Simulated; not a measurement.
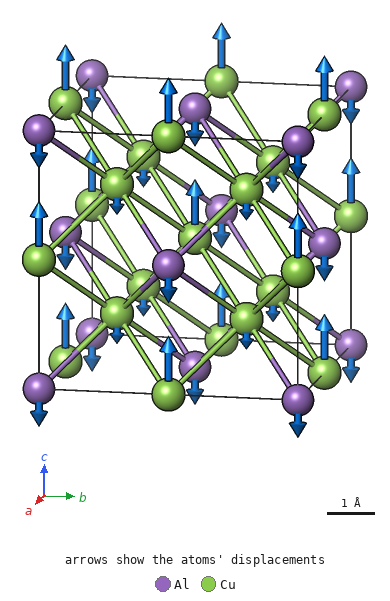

One vibrational mode of crystalline AlCu$_{3}$ at the zone centre. Displacements are drawn as blue arrows; their common scale and sign are arbitrary. Style: ball-and-stick. Shown: the conventional cell (4 times the calculation's cell), slightly off an axis. Lengths and directions refer to the drawn axes.

Theory: DFT LDA, scalar-relativistic, plane waves, PAW. Settings: plane-wave cutoff 420 eV; k-point mesh 12 × 12 × 12; occupations fermi dirac; smearing width 0.15 eV; no spin polarisation.

The frequencies depend somewhat on the k-mesh and the smearing.

Q: Describe the mode and give its frequency.

A: This is the T₁u mode (triply degenerate; one member of the set is drawn) at 24.8 meV, optical level 2 of 3, counted from below, infrared-active by symmetry. The Cu (4b) sublattice moves against the Al and Cu (8c) sublattices, along c; the kinetic energy is shared as Cu 91 %, Al 9 %. In this calculation the crystal has no gap, so free carriers would screen its infrared response.

Cost: the LDA phonon run behind this took 5.9 min of wall time on 2 threads of virtual AMD Turin (Zen 5), with a peak memory of 2.2 GiB. Launch command: `dft run input.yaml --threads 2 --pin off --max-ram 6144MiB --backend cpu --events-out ev --progress --plain --runs-dir out`. The host was shared, so the time is rough. The program was a development build.
